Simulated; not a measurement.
# Sc3IrC4: what the fields show

```
Sc Ir C
1.0
     3.40171    0.00006   -0.00014
     0.00008    4.42299   -0.00011
    -0.00049   -0.00030   12.12731
Sc Ir C
6 2 8
Direct
  0.50000 0.99999 0.00001
  0.00000 0.49999 0.50001
  0.99994 0.99992 0.30919
  0.49994 0.49992 0.80919
  0.50005 0.50009 0.19079
  0.00005 0.00009 0.69079
  0.00000 0.50000 0.00000
  0.50000 0.00000 0.50000
  0.49986 0.66374 0.37214
  0.99986 0.16374 0.87214
  0.99996 0.83624 0.12787
  0.49996 0.33624 0.62787
  0.00012 0.16379 0.12787
  0.50012 0.66379 0.62787
  0.50010 0.33627 0.37212
  0.00010 0.83627 0.87212
```

Space group Immm; a structure from a database of computed crystals, not necessarily the ambient phase; computed without spin polarisation.

Level of theory: DFT PBE+D3(BJ), scalar-relativistic, plane waves, PAW.

In a PAW calculation such maps are meaningful between the atoms, not at the nuclei.

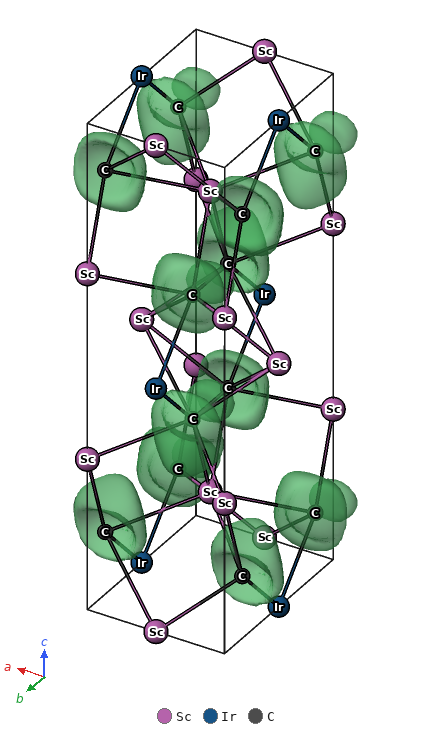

Figure 1. Isosurface of the electron localisation function at 0.75 (green), seen at an oblique angle. Core shells and regions of very low density are left out. Sticks mark near contacts.

What do the ELF domains correspond to?

The surface consists of four regions between bonded C–C atoms and eight regions wrapped around C (the valence shell of each), counted in one cell of 16 atoms. Any copies at cell faces, edges or corners count once. Profiles from the grid: C–C (1.45 Å): the ELF peaks at about 0.90 between the atoms. Ir–C (2.15 Å): the ELF peaks at about 0.80 in the valence shell of C, 0.7 Å from its nucleus, and is about 0.30 at the midpoint.

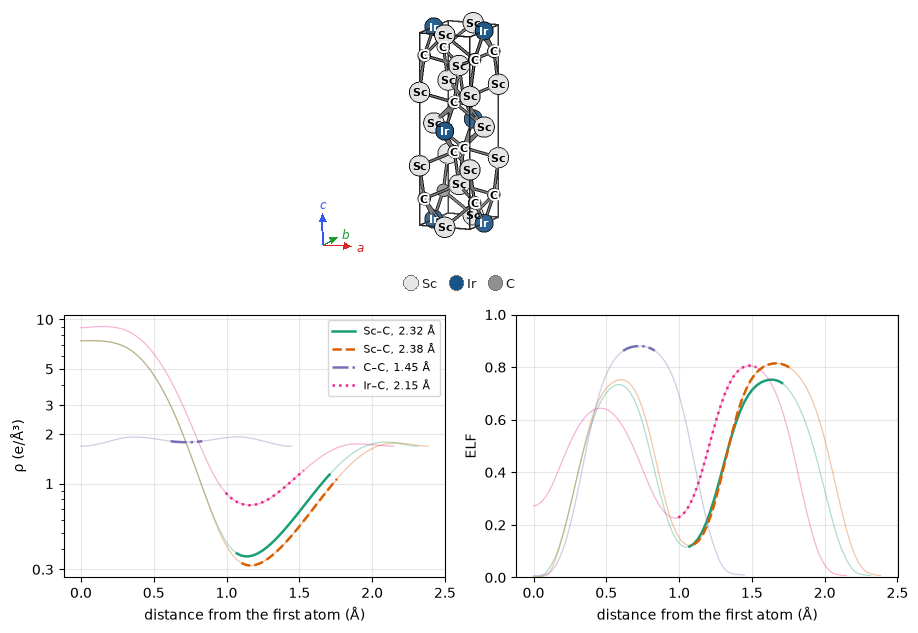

Figure 2. Valence pseudo-density and electron localisation function along straight lines between neighbouring atoms. Thin, pale parts lie inside the atomic spheres. The structure is drawn too.

Compare the contacts.

Sc–C (2.32 Å): the density is about 0.36 e/Å³ at the midpoint; the ELF peaks at about 0.75 in the valence shell of C, 0.7 Å from its nucleus, and is about 0.15 at the midpoint.
Sc–C (2.38 Å): ρ is about 0.32 e/Å³ halfway; the ELF peaks at about 0.80 in the valence shell of C, 0.7 Å from its nucleus, and is about 0.20 at the midpoint.
C–C (1.45 Å): the density is about 1.8 e/Å³ at the midpoint; the ELF peaks at about 0.90 between the atoms.
Ir–C (2.15 Å): ρ is about 0.77 e/Å³ halfway; the ELF peaks at about 0.80 in the valence shell of C, 0.7 Å from its nucleus, and is about 0.30 at the midpoint.

Does the calculation make it a metal, or give it a gap?

It has no gap at the Fermi level in this calculation.

Run time: the PBE+D3(BJ) cell relaxation behind this (8 atoms in its input) took 11 min of wall time on 2 threads of Arm Neoverse V1, with a peak memory of 2.4 GiB. The command was `dft run input.yaml --threads 2 --pin off --max-ram 5120MiB --backend cpu --events-out ev --progress --plain --runs-dir out`. The host was shared, and the program was a development build.
